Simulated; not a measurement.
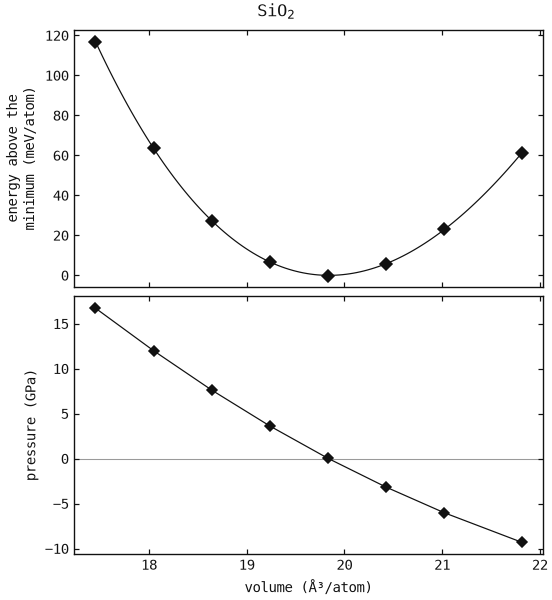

Energy above the minimum and pressure against volume for SiO₂, space group Im-3m (No. 229).

A third-order Birch–Murnaghan fit gives V0 = 19.84 Å³/atom, B0 = 112 GPa. The energy above the minimum is 116.9 meV/atom at volume 17.451 Å³/atom and 61.1 meV/atom at 21.813 Å³/atom; the lowest computed point is at volume 19.830 Å³/atom (−0.1 meV/atom). The pressure falls from 16.73 GPa at volume 17.451 Å³/atom to −9.29 GPa at 21.813 Å³/atom, and changes sign near 19.84 Å³/atom.

Calculation: third-order Birch-Murnaghan fit to density functional energies at scaled volumes of the given relaxed cell, shape and atoms relaxed at each volume (as far as symmetry leaves them free); energies count from the fitted minimum; plane waves with PAW datasets, Γ-centred k mesh. Level: r2SCAN, no spin polarisation.

| setting | value |
| --- | --- |
| wave cutoff | 500 eV |
| k mesh | 4×4×4 |
| occupations | Gaussian |
| smearing width | 0.02 eV |

Cell as given: a = 7.740 Å, b = 7.740 Å, c = 7.740 Å, α = 109.47°, β = 109.47°, γ = 109.47°; 18 atoms.

Caveats: xc potential rough in thin density.

Input of one of the runs behind the figure:
```
crystal:
  lattice:
    - [-4.469619345, 4.469619345, 4.469619345]
    - [4.469619345, -4.469619345, 4.469619345]
    - [4.469619345, 4.469619345, -4.469619345]
  atoms:
    - { symbol: Si, position: [0.5, 0.25, 0.75] }
    - { symbol: Si, position: [0.5, 0.75, 0.25] }
    - { symbol: Si, position: [0.25, 0.75, 0.5] }
    - { symbol: Si, position: [0.75, 0.25, 0.5] }
    - { symbol: Si, position: [0.25, 0.5, 0.75] }
    - { symbol: Si, position: [0.75, 0.5, 0.25] }
    - { symbol: O, position: [0.35252394, 0.0, 0.64747606] }
    - { symbol: O, position: [0.64747606, 0.64747606, 0.29495212] }
    - { symbol: O, position: [0.35252394, 0.64747606, 0.0] }
    - { symbol: O, position: [0.35252394, 0.70504788, 0.35252394] }
    - { symbol: O, position: [0.64747606, 0.29495212, 0.64747606] }
    - { symbol: O, position: [0.0, 0.35252394, 0.64747606] }
    - { symbol: O, position: [0.70504788, 0.35252394, 0.35252394] }
    - { symbol: O, position: [0.64747606, 0.35252394, 0.0] }
    - { symbol: O, position: [0.0, 0.64747606, 0.35252394] }
    - { symbol: O, position: [0.29495212, 0.64747606, 0.64747606] }
    - { symbol: O, position: [0.35252394, 0.35252394, 0.70504788] }
    - { symbol: O, position: [0.64747606, 0.0, 0.35252394] }
basis:
  ecutwfc: 500
kpoints:
  mp_grid: { grid: [4, 4, 4] }
hamiltonian:
  xc: r2scan
scf:
  occupations: { method: gaussian, width: 0.02 }
output:
  forces: true
  stress: true
  eigenvalues: true
relax:
  adjacent_minimum: "off"
  f_tol: 0.005
  max_steps: 80
  cell: { stress_tol: 0.05 }
```

Launched with:
```bash
dft run input.yaml --threads 4 --pin off --max-ram 10240MiB --backend cpu --events-out ev --progress --plain --runs-dir out
```

Wall-clock times with 18 atoms in the input, where recorded: r2SCAN relaxation (7 runs), 25 to 34 s each; r2SCAN cell relaxation, 31 s. They ran on 4 threads of virtual AMD Turin (Zen 5). This isn't a like-for-like benchmark. The hosts were shared, so the times are rough. The program was a development build.
